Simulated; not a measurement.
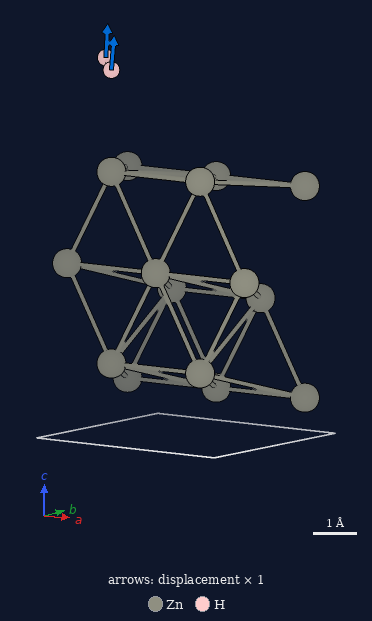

A constrained relaxation of a slab of composition Zn6H (cut from the P6_3/mmc phase). The starting structure is drawn; blue arrows show the displacements, at their true length.

Style: ball-and-stick. Shown: the cell of the calculation, outlined in the plane, without the vacuum, from a free direction.

Case: 1 H2 a cell, tilted, over a top Zn site. The slab is the (1 0 0) face of Zn with H2 on it. 6 atoms are held fixed.

All numbers below come from an electronic-structure code, DFT PBE+D3(BJ), scalar-relativistic, plane waves, PAW.

Input
```yaml
crystal:
  lattice:
    - [5.2355063798, 0.0, 0.0]
    - [0.0, 4.8035762477, 0.0]
    - [0.0, 0.0, 23.478761781]
  atoms:
    - { symbol: Zn, position: [0.5, 0.75, 0.3407334712] }
    - { symbol: Zn, position: [0.0, 0.75, 0.3407334712] }
    - { symbol: Zn, position: [0.75, 0.25, 0.3729191657] }
    - { symbol: Zn, position: [0.25, 0.25, 0.3729191657] }
    - { symbol: Zn, position: [0.75, 0.75, 0.4372905547] }
    - { symbol: Zn, position: [0.25, 0.75, 0.4372905547] }
    - { symbol: Zn, position: [0.0, 0.25, 0.4703144168] }
    - { symbol: Zn, position: [0.5, 0.25, 0.4703144168] }
    - { symbol: Zn, position: [0.0, 0.75, 0.5568515701] }
    - { symbol: Zn, position: [0.5, 0.75, 0.5568515701] }
    - { symbol: Zn, position: [0.25, 0.25, 0.5686421156] }
    - { symbol: Zn, position: [0.75, 0.25, 0.5686421156] }
    - { symbol: H, position: [0.25, 0.25, 0.6725658243] }
    - { symbol: H, position: [0.1483336518, 0.3527258005, 0.6806156525] }
basis:
  ecutwfc: 420
kpoints:
  mp_grid: { grid: [4, 4, 1] }
hamiltonian:
  xc: pbe
  dispersion: d3bj
scf:
  occupations: { method: gaussian, width: 0.1 }
output:
  forces: true
  eigenvalues: true
relax:
  adjacent_minimum: "off"
  f_tol: 0.04
  max_steps: 100
  constraints: [{ sites: [0, 1, 2, 3, 4, 5] }]
efield:
  axis: 3
  dipole_correction: true
  ramp_width: 0.04
```

Command:
```bash
dft run input.yaml --threads 4 --pin off --max-ram 10240MiB --backend cpu --events-out ev --progress --plain --runs-dir out
```

Question: What happened in the run?

Answer: The atom that moves furthest is H13 (0.85 Å along the normal (+c)). By element the largest moves are H 0.85 Å, Zn 0.01 Å. The lattice vectors keep their values. Near-neighbour distances that change, for instance: Zn11–Zn12 2.618 → 2.624 Å, Zn7–Zn11 2.654 → 2.648 Å, Zn10–Zn11 2.749 → 2.745 Å, Zn3–Zn8 2.635 → 2.630 Å. Over 6 geometry steps the energy falls by 77.8 meV per cell of the calculation. The largest force component left free by the constraints goes from 0.15 to 0.0047 eV/Å.

Limits of the set-up: the periodic images lie only 4.8 Å apart, so the values are limited by the cell's size.

Run time: the PBE+D3(BJ) relaxation behind this (14 atoms in its input) took 1.7 min of wall time on 4 threads of Arm Neoverse V2, with a peak memory of 1.4 GiB. The host was shared, so the time is rough. The program was a development build.
